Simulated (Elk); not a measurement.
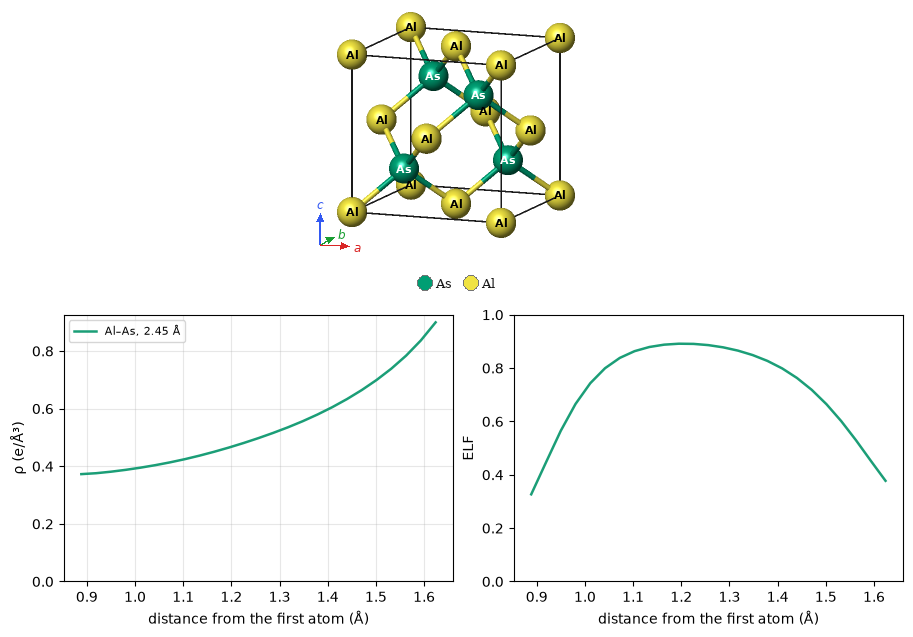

AlAs. Total electron density and electron localisation function along straight lines between neighbouring atoms. The curves leave out the atomic cores. The structure is drawn too.

Space group F-43m.

Level of theory: Elk Kohn-Sham DFT of a periodic cell, PBE, APW+lo converged (Elk 11.2.3 (patched build)).

The calculation treats all electrons.

What kind of bonding do the profiles show?

Al–As (2.45 Å): the density is about 0.48 e/Å³ at the midpoint; the ELF peaks at about 0.90 between the atoms (a covalent bond).

The PBE single point behind this (2 atoms in its input) took 1.7 min on 4 threads of Arm Neoverse V1. The command was `OMP_NUM_THREADS=4 elk`. The host was shared, so the time is rough.
